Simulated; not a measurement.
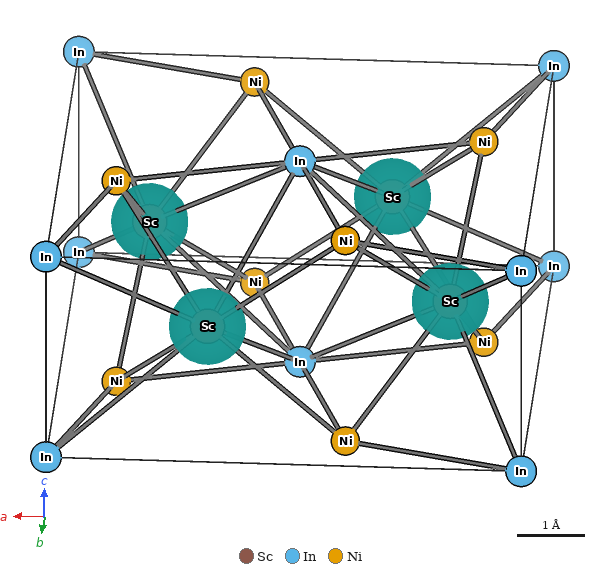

Figure. Sc2InNi2. Density of the Kohn–Sham states from −27.99 to −27.72 eV about the Fermi level (a separate group of bands (semicore or deep states)), scaled to one electron a cell: teal surface at 0.1 1/Å³, in the conventional cell seen at an oblique angle.

Space group P4/mbm; computed without spin polarisation. The cell comes from a database of computed structures, not from a measurement.

Computed with DFT PBE, scalar-relativistic, plane waves, PAW.

In a PAW calculation such maps are meaningful between the atoms, not at the nuclei.

```
Sc In Ni
1.0
     7.13601    0.00000    0.00000
     0.00000    7.13601    0.00000
     0.00000    0.00000    3.33039
Sc In Ni
4 2 4
Direct
  0.17192 0.67192 0.50000
  0.32808 0.17192 0.50000
  0.67192 0.82808 0.50000
  0.82808 0.32808 0.50000
  0.00000 0.00000 0.00000
  0.50000 0.50000 0.00000
  0.37837 0.87837 0.00000
  0.12163 0.37837 0.00000
  0.87837 0.62163 0.00000
  0.62163 0.12163 0.00000
```

> Describe these states.

Projected on a minimal set of atomic orbitals (Löwdin), they are Sc 3p (over 95 %).
- In space (atomic cells sized by Bader volumes) the density divides as Sc over 95 %, Ni little and In little.
- It nearly vanishes midway along the shortest Ni–Ni contact.
- It nearly vanishes midway along the shortest Ni–Sc contact.
- The group holds 24 electrons when full, in the cell of the calculation (10 atoms).
- Little of the density lies between the atoms' surroundings.

Run time: 91 s on 2 threads of Arm Neoverse N1 (shared host), peak memory 0.96 GiB.
